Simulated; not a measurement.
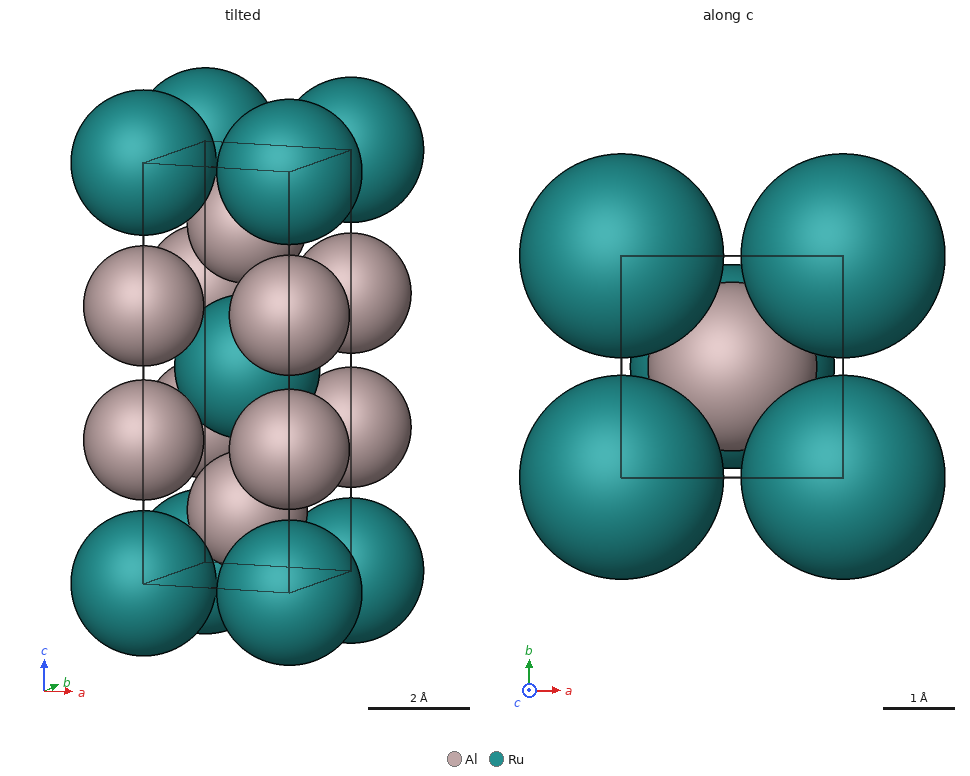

An orthographic space-filling view of the structure, slightly off an axis and along the c axis. The parallelepiped is the conventional unit cell.

Al2Ru, space group I4/mmm (No. 139), a = 3.150 Å, b = 3.150 Å, c = 8.474 Å, α = 90.00°, β = 90.00°, γ = 90.00°. Origin of the cell: a structure listed in the Materials Project. Earlier steps of the study may have refined or changed the cell and positions. A calculation with the program used it as input.

This one geometry was computed with an electronic-structure code (DFT, plane waves, PAW) at four levels of theory: r2SCAN, PBE, PBE with spin-orbit coupling and LDA.

Which level gives the highest pressure at this volume, and what does that say about its equilibrium volume?

Answer. Highest: PBE (0.0 GPa) and PBE with spin-orbit coupling (0.0 GPa), which points to the largest equilibrium volume. Lowest, with the smallest volume: LDA (-8.2 GPa). Levels within 0.5 GPa of each other can't be told apart.

How does the band gap change with the level of theory?

Answer. All levels give a metal.

Collect the results in a table.

Answer.
| level | cutoff (eV) | k-mesh of the run's cell | gap (eV) | pressure (GPa) |
| --- | --- | --- | --- | --- |
| r2SCAN | 500 | 18×18×18 | metal | -3.8 |
| PBE | 420 | 18×18×18 | metal | 0.0 |
| PBE with spin-orbit coupling | 420 | 18×18×18 | metal | 0.0 |
| LDA | 420 | 18×18×18 | metal | -8.2 |

Gaps are taken on the k-mesh or band path of each run.

Wall time of the runs with 3 atoms in the input: LDA single point, 72 s; PBE single point, 73 s; r2SCAN single point, 2.4 min; PBE single point with spin-orbit coupling, 2.7 min. They ran on one thread of Arm Neoverse V2. The times give a sense of scale, and aren't a controlled comparison. The hosts were shared, so the times are rough. The program was a development build.
